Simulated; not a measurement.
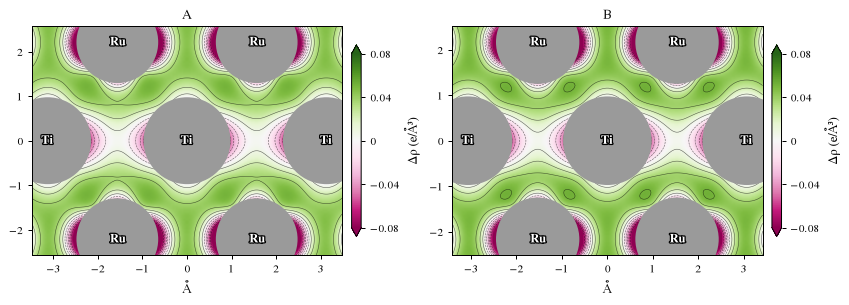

TiRu: deformation density on the (110) plane of the conventional cell at two volumes, with the same fractional coordinates and one colour scale. Grey discs cover the cores. Panel A has 106 % of the volume of panel B.

Space group Pm-3m.

Level of theory: DFT LDA, scalar-relativistic, plane waves, PAW.

Question: What changes between the database cell and the scaled one?

Answer: From B to A, Ru–Ti goes from 2.66 to 2.71 Å, and Δρ at its midpoint from +0.050 to +0.048 e/Å³.
- From B to A, Ru–Ru goes from 3.07 to 3.13 Å, and Δρ at its midpoint from +0.05 to +0.04 e/Å³.
- The pressure is −10 GPa in B and −21 GPa in A.
- The rearranged charge is 0.30 e an atom in B and 0.30 e in A.

Time and hardware: of two timed runs behind this (inputs of 2 atoms), the shorter took 8.9 s of wall time and the longer 9 s, on one thread of Intel Xeon 6975P-C (Granite Rapids). The hosts were shared with other jobs. The program was a development build.
